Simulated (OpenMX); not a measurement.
**A series of single points on GaAs**

System: GaAs (Pmm2, 2 atoms in the cell).
Method: Kohn-Sham DFT of a periodic cell, PBE, OpenMX 2013 PBE set, no spin polarisation (OpenMX 3.8.5).

The 7 runs differ only in the geometry, by an even scaling of the cell at fixed fractional positions. The structure derives from a Materials Project entry.

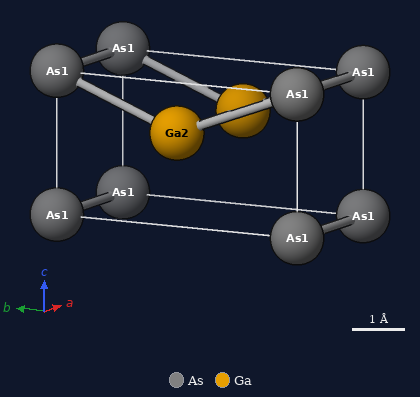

Figure 1. The structure of run 4 (ball-and-stick view of the cell of the calculation, seen at an oblique angle; atoms are numbered from 1 in the order of the input).

### Input of run 4
```
System.CurrrentDirectory             ./
System.Name                          GaAs
DATA.PATH                            ./DFT_DATA13
level.of.stdout                      1
level.of.fileout                     0
Species.Number                       2
<Definition.of.Atomic.Species
  As  As7.0-s3p2d2           As_PBE13
  Ga  Ga7.0-s3p2d2           Ga_PBE13
Definition.of.Atomic.Species>

Atoms.Number                         2
Atoms.SpeciesAndCoordinates.Unit     FRAC
<Atoms.SpeciesAndCoordinates
    1  As    0.0000000000    0.0000000000    0.0006130000   7.500  7.500
    2  Ga    0.0000000000    0.5000000000    0.6493870000   6.500  6.500
Atoms.SpeciesAndCoordinates>

Atoms.UnitVectors.Unit               Ang
<Atoms.UnitVectors
     2.6750630000    0.0000000000    0.0000000000
     0.0000000000    5.2694780000    0.0000000000
     0.0000000000    0.0000000000    2.8221000000
Atoms.UnitVectors>

scf.XcType                           GGA-PBE
scf.SpinPolarization                 off
scf.ElectronicTemperature            580.226
scf.energycutoff                     500.0
scf.maxIter                          100
scf.EigenvalueSolver                 band
scf.Kgrid                            11 5 9
scf.Mixing.Type                      rmm-diisk
scf.Init.Mixing.Weight               0.05
scf.Min.Mixing.Weight                0.001
scf.Max.Mixing.Weight                0.3
scf.Mixing.History                   25
scf.Mixing.StartPulay                8
scf.criterion                        1.0e-8
scf.stress.tensor                    on
MD.Type                              nomd
```

Command:
```bash
openmx GaAs.dat -nt 1 > GaAs.std
```

Run 5 has the same physical settings and fractional positions; its lattice vectors (Å) are:
```
   2.692779    0.000000    0.000000
   0.000000    5.304376    0.000000
   0.000000    0.000000    2.840790
```

### Results, with one run withheld

| run | volume per atom (Å³) | free energy per atom, from the lowest run given (meV) |
| --- | --- | --- |
| 1 | 18.697 | 26.18 |
| 2 | 19.095 | 13.62 |
| 3 | 19.493 | 5.16 |
| 4 | 19.890 | 0.31 |
| 5 | 20.288 | ? |
| 6 | 20.686 | 0.00 |
| 7 | 21.084 | 3.91 |

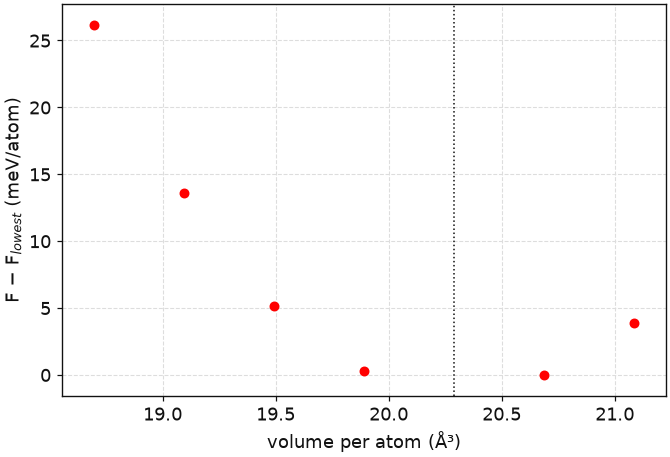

Figure 2. Free energy per atom of the runs given; the dotted line marks run 5.

What should run 5 give?

A cubic polynomial in V^(−2/3) (the Birch–Murnaghan form), fitted to the 6 runs given, misses them by at most 0.01 meV per atom. With x = V^(−2/3) − 0.13666 Å⁻², it reads F = 1.1684 + 2163.6 x + 4.7708e+05 x² + 1.1638e+06 x³ (meV per atom). At run 5 it gives −1.30 meV per atom, and the run itself gives −1.32. The fit has its minimum at 20.302 Å³ per atom, where V d²F/dV² gives 59.4 GPa. Cell shape and fractional positions are held, so this is the stiffness under even scaling; the relaxed bulk modulus wasn't computed.

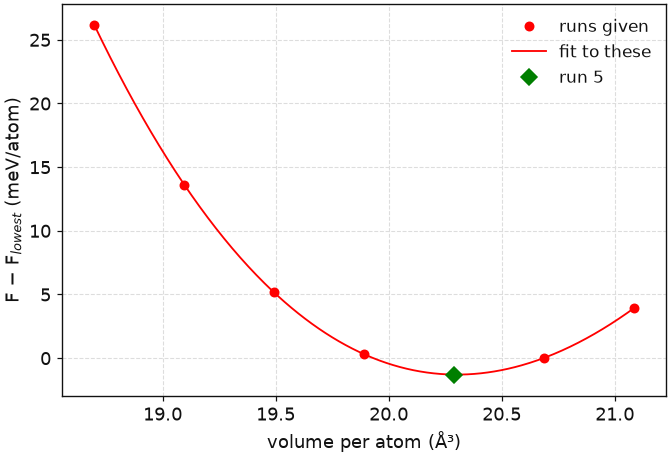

Figure 3. The fit and the withheld run.

### Some lines of the output (run 5)
```
[...]
  Cell_Volume =    273.823481516433 (Bohr^3)
        Total energy (Hartree) at MD = 1
   kloop=0
   kloop=1
   kloop=247
```

Notes: Points of doubt noted for this run: few d functions beyond semicore. With a small basis of atomic orbitals these values can differ much from converged plane-wave results.

Timing: 7 timed runs behind this (PBE single point; inputs of 2 atoms) took 86 s to 1.7 min of wall time each (median 91 s), on one thread of Arm Neoverse V1. The hosts were shared with other jobs.
